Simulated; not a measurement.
Na$_{2}$Au: several calculations on one system

### Relaxation

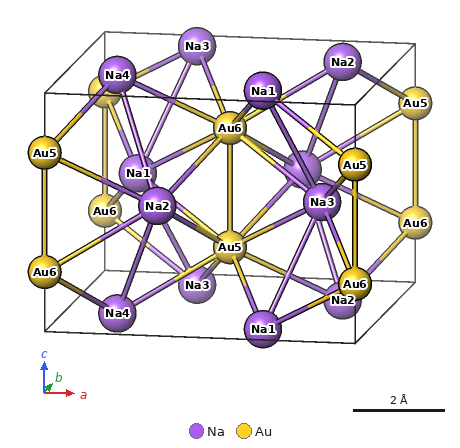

A crystal of Na₂Au (set up in I4/mcm), before the relaxation. The picture is a ball-and-stick view of the conventional cell (2 times the calculation's cell), seen slightly off an axis. Lengths and directions refer to the drawn axes.

Case: relaxed at 4 GPa.

Theory: DFT PBEsol, scalar-relativistic, plane waves, PAW.

Input
```yaml
crystal:
  lattice:
    - [-3.4934161421, 3.4934161421, 2.6882056872]
    - [3.4934161421, -3.4934161421, 2.6882056872]
    - [3.4934161421, 3.4934161421, -2.6882056872]
  atoms:
    - { symbol: Na, position: [0.170164188, 0.670164188, 0.8403283759] }
    - { symbol: Na, position: [0.670164188, 0.829835812, 0.5] }
    - { symbol: Na, position: [0.829835812, 0.329835812, 0.1596716241] }
    - { symbol: Na, position: [0.329835812, 0.170164188, 0.5] }
    - { symbol: Au, position: [0.75, 0.75, 0.0] }
    - { symbol: Au, position: [0.25, 0.25, 0.0] }
basis:
  ecutwfc: 420
kpoints:
  mp_grid: { grid: [8, 8, 8] }
hamiltonian:
  xc: pbesol
scf:
  occupations: { method: gaussian, width: 0.1 }
output:
  forces: true
  stress: true
  eigenvalues: true
relax:
  adjacent_minimum: "off"
  f_tol: 0.008
  max_steps: 50
  cell: { stress_tol: 0.08, p_target: 4.0 }
```

Run as
```bash
dft run input.yaml --threads 1 --pin off --max-ram 2560MiB --backend cpu --events-out ev --progress --plain --runs-dir out
```

What does the optimiser find from here?

The largest moves relative to the cell, 0.047 Å, are those of Na1, Na2, Na3 and Na4. Na1 goes along [−1 −1 0]. Au stays in place. The drawn cell changes as follows: a = b 6.987 → 6.926 Å (−0.9 %), c 5.376 → 5.451 Å (+1.4 %); the volume changes by −0.4 %. Among the contacts that change: Na1–Na3 3.363 → 3.240 Å, Na1–Na3 (another image) 3.117 → 3.190 Å, Au5–Au6 2.688 → 2.726 Å. The space group stays I4/mcm (No. 140). The energy falls by 1.0 meV per atom in 2 accepted moves (3 points after the start). With the target pressure of 4 GPa, the enthalpy E + pV changes by −3.1 meV per atom. The largest force component goes from 0.069 to 0.0033 eV/Å. Pressure: 4.43 GPa at the start and 3.97 GPa at the end. The SCF was repeated once at an unchanged geometry on a basis and grid sized afresh for the cell, which shifted the energy by less than 0.05 meV per atom at most. The run took 2.1 min on 1 thread of Arm Neoverse N1, on a shared host, peak memory 0.54 GiB.

The end point in the same view:

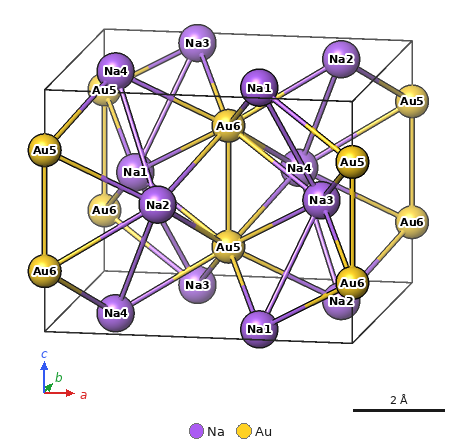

### Relaxation

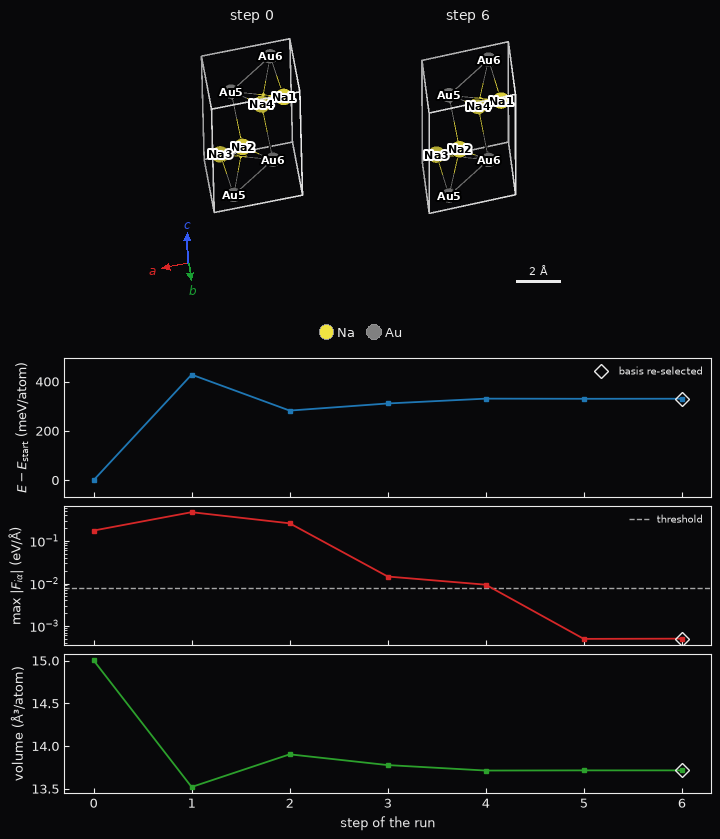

First and last geometry of a relaxation of a crystal of Na2Au (set up in I4/mcm), with the history of the run. A ball-and-stick model of the cell of the calculation, seen from a free direction.

Case: relaxed at 50 GPa.

Method: DFT PBEsol, scalar-relativistic, plane waves, PAW. Set-up: plane-wave cutoff 420 eV; k-point mesh 10 × 10 × 10; occupations gaussian; smearing width 0.1 eV; target pressure 50 GPa; no spin polarisation; cell and atoms relaxed; force threshold 0.008 eV/Å; at most 50 steps.

Read the history and describe the run.

Answer. It converged. The largest moves relative to the cell, 0.085 Å, are those of Na1, Na2, Na3 and Na4. Na4 goes along [1 −1 0]. Au stays in place. The drawn cell changes as follows: a = b = c 4.914 → 4.754 Å (−3.3 %), α 105.7° → 107.2°, β 105.7° → 107.2°, γ 117.4° → 114.1°; the volume changes by −8.6 %. Near-neighbour distances that change, for instance: Na1–Na3 2.474 → 2.179 Å, Na1–Na2 3.210 → 3.097 Å, Na1–Na2 (another image) 3.095 → 3.010 Å, Na1–Na3 (another image) 3.081 → 3.156 Å. Among the angles between lasting bonds that change: Au5–Na1–Au6 107.5° → 103.3°, Au5–Na1–Au5 141.3° → 138.3°, Au5–Na1–Au6 58.7° → 61.1°. The space group stays I4/mcm (No. 140). Over 5 accepted moves (6 points after the start) the energy rises by 331 meV per atom. With the target pressure of 50 GPa, the enthalpy E + pV changes by −71.7 meV per atom. The largest force component goes from 0.18 to 0.00051 eV/Å. The pressure goes from 37.25 to 50.02 GPa. The SCF was repeated once at an unchanged geometry on a basis and grid sized afresh for the cell, which shifted the energy by 0.3 meV per atom at most.

| step | E − E(0), meV/atom | largest force component, eV/Å | pressure, GPa | volume, Å³/atom | note |
| --- | --- | --- | --- | --- | --- |
| 0 | 0.00 | 0.1762 | 37.25 | 15.005 |  |
| 1 | 428.21 | 0.4764 | 58.47 | 13.521 |  |
| 2 | 282.40 | 0.2608 | 50.02 | 13.904 |  |
| 3 | 311.28 | 0.0146 | 49.48 | 13.778 |  |
| 4 | 330.84 | 0.0094 | 50.01 | 13.714 |  |
| 5 | 330.24 | 0.0005 | 50.01 | 13.716 |  |
| 6 | 330.51 | 0.0005 | 50.02 | 13.716 | same geometry, new basis |

### Series

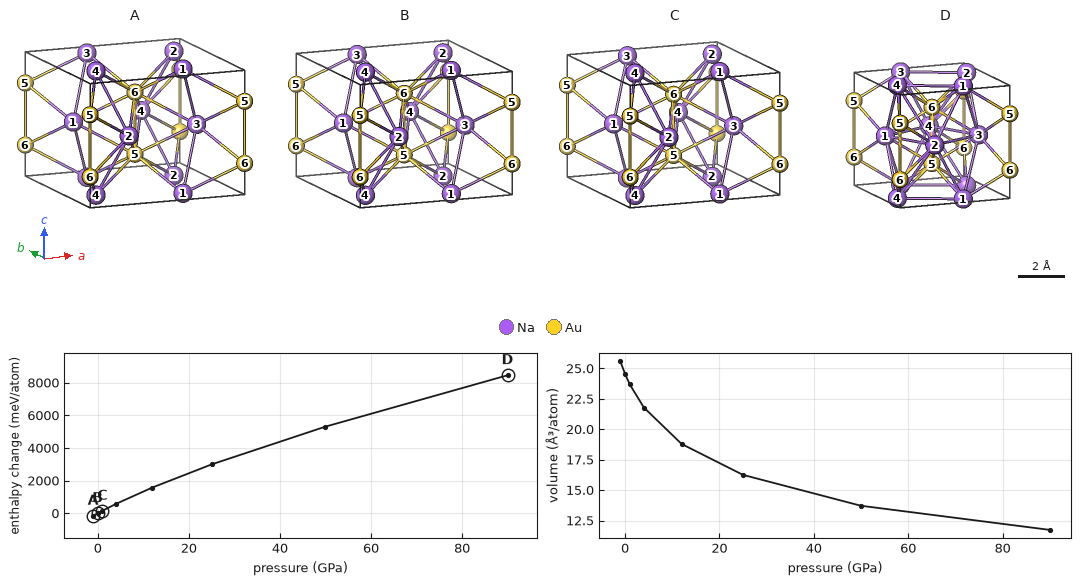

Members of a series of calculations on crystalline Na2Au (set up in I4/mcm), marked on the first curve. Style: ball-and-stick. Shown: the conventional cell (2 times the calculation's cell), slightly off an axis. Lengths and directions refer to the drawn axes.

The calculation used DFT PBEsol, scalar-relativistic, plane waves, PAW. Set-up: plane-wave cutoff 420 eV; occupations gaussian; smearing width 0.1 eV; no spin polarisation. The k-mesh is chosen for each cell (8×8×8, 10×10×10).

### How does the crystal respond to pressure?

The structure is relaxed at several pressures. A (pressure −1.0 GPa): enthalpy change −156 meV/atom, volume 25.60 Å³ per atom. B (pressure 0.0 GPa): enthalpy change 0.0 meV/atom, volume 24.57 Å³ per atom. C (pressure 1.0 GPa): enthalpy change 150 meV/atom, volume 23.69 Å³ per atom. D (pressure 90.0 GPa): enthalpy change 8456 meV/atom, volume 11.73 Å³ per atom. The rest compares A with D. The volume changes by −54.2 %, with a = b 7.401 → 5.257 Å (−29.0 %), c 5.608 → 5.094 Å (−9.2 %). Some distances before and after: Na–Na 3.652 → 1.933 Å, Na–Na 3.866 → 2.916 Å, Na–Na 3.812 → 2.891 Å. New contacts form: Na1–Na2 (3.81 → 2.89 Å), Na1–Na2 (3.87 → 2.92 Å), Na1–Na3 (3.65 → 1.93 Å).
